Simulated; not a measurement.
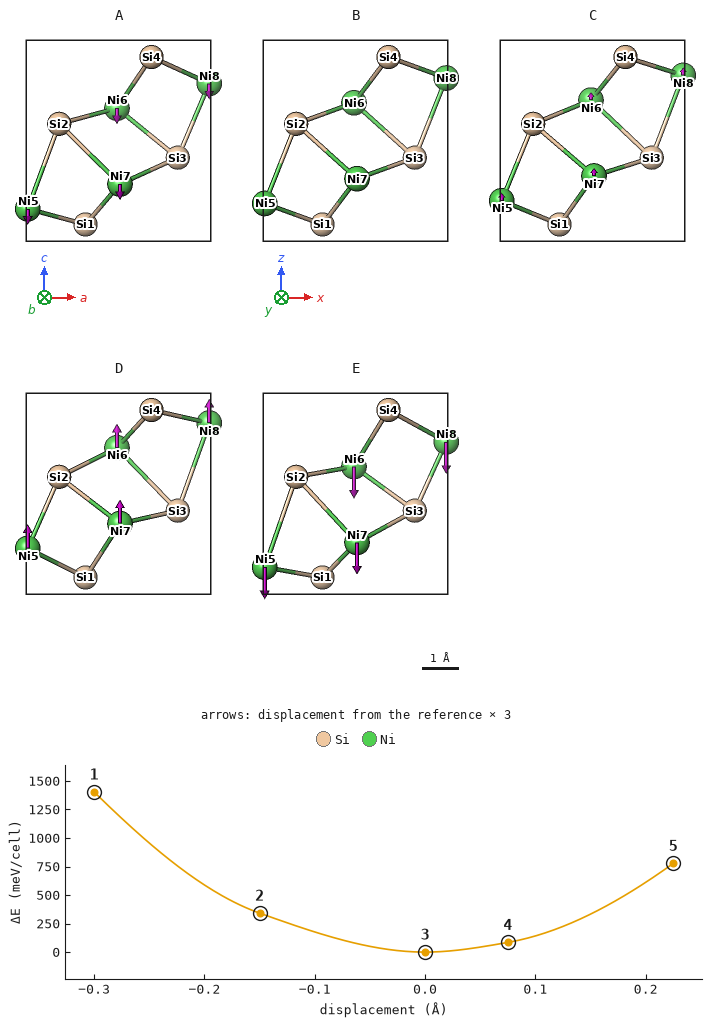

A scan of crystalline SiNi (Pnma): the whole Ni sublattice is shifted rigidly, along Cartesian [0 0 1], all else fixed. The frames are shuffled; the numbered points of the plot belong to them. A ball-and-stick model of the cell of the calculation, seen along the b axis. Purple arrows: displacements from the reference.

Method: DFT PBE, scalar-relativistic, plane waves, PAW. Set-up: plane-wave cutoff 420 eV; k-point mesh 8 × 12 × 8; occupations gaussian; smearing width 0.15 eV; no spin polarisation. Energies (free energies at the smearing named) are counted from the relaxed crystal.

> Which frame belongs to which numbered point?

Point 1 is frame E (the displacement −0.30 Å, 1404 meV/cell); 2 is frame A (the displacement −0.15 Å, 342 meV/cell); 3 is frame B (the displacement 0.00 Å, 0 meV/cell); 4 is frame C (the displacement 0.075 Å, 85 meV/cell); 5 is frame D (the displacement 0.225 Å, 778 meV/cell). Of the computed points the lowest is at the displacement 0.00 Å, 0 meV/cell. At the ends of the scan the energy is 1404 meV/cell (−0.30 Å) and 778 meV/cell (0.225 Å). The curvature at zero is about 31 eV/Å² per cell. At the highest point the shortest interatomic distance is 2.10 Å, against 2.29 Å in the reference. The distortion takes the space group from Pnma to Pmn2_1.

Limits of the set-up: an element that often carries a moment was run without spin polarisation.

Run times: 5 of the runs behind this (PBE single point; inputs of 8 atoms) took 37 to 81 s of wall time each (median 53 s), on 2 threads of Arm Neoverse V2 or Intel Xeon at 2.5 GHz (Skylake/Cascade Lake). Launch command: `dft run input.yaml --threads 2 --pin off --max-ram 5120MiB --backend cpu --events-out ev --progress --plain --runs-dir out`. The hosts were shared with other jobs. The program was a development build.
